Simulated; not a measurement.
Input structure:

```
Ti Si
1.0
     5.04568    0.00000    0.00000
    -2.52284    4.36969    0.00000
     0.00000    0.00000   13.32271
Ti Si
15 3
Direct
  0.00000 0.00000 0.65144
  0.60535 0.00000 0.50000
  0.00000 0.60535 0.50000
  0.66667 0.33333 0.68189
  0.39465 0.39465 0.50000
  0.66667 0.33333 0.98477
  0.27202 0.33333 0.83333
  0.66667 0.93868 0.83333
  0.33333 0.66667 0.01523
  0.06132 0.72798 0.83333
  0.33333 0.66667 0.31811
  0.93868 0.66667 0.16667
  0.33333 0.27202 0.16667
  0.00000 0.00000 0.34856
  0.72798 0.06132 0.16667
  0.33333 0.66667 0.66667
  0.00000 0.00000 0.00000
  0.66667 0.33333 0.33333
```

### Describe what this structure looks like.

The material is Ti5Si. Symmetry: R32 (No. 155), rhombohedral (trigonal R) lattice. Content of the cell: 15 Ti, 3 Si (Z = 3). Numbers of contacts at bonding distance: Ti 10 to 12 (mean 10.8) and Si 12. Some metal-metal contacts may not be counted.

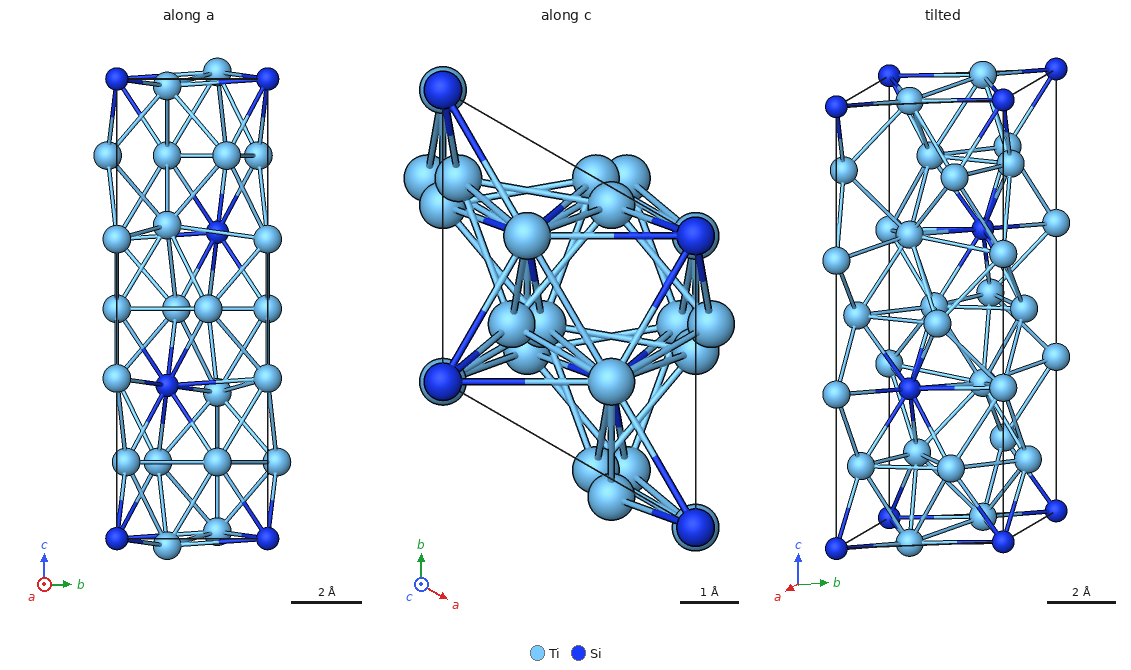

A ball-and-stick picture of a crystal structure, seen along the a axis, along the c axis and slightly off an axis. Lines trace the edges of the conventional unit cell. Some neighbours outside the box are added.

Starting structure: a structure listed in the Materials Project. Earlier steps of the study, as a rule a relaxation of our own, may have changed the cell and positions, so they can lie some per cent off the listed ones. It went into a calculation with the program.

At this level of theory the run's own cell isn't at rest (stretched, at -4 GPa), so its distances can differ from those at equilibrium, the more so the softer the solid.

Cost: a run of the PBEsol single point behind this (6 atoms in its input) took 4.3 s of wall time on one thread of AMD EPYC 9R45 (Zen 5), with a peak memory of 0.44 GiB. The command was `dft run input.yaml --threads 1 --pin off --max-ram 2560MiB --backend cpu --events-out ev --progress --plain --runs-dir out`. The host was shared, and the program was a development build.
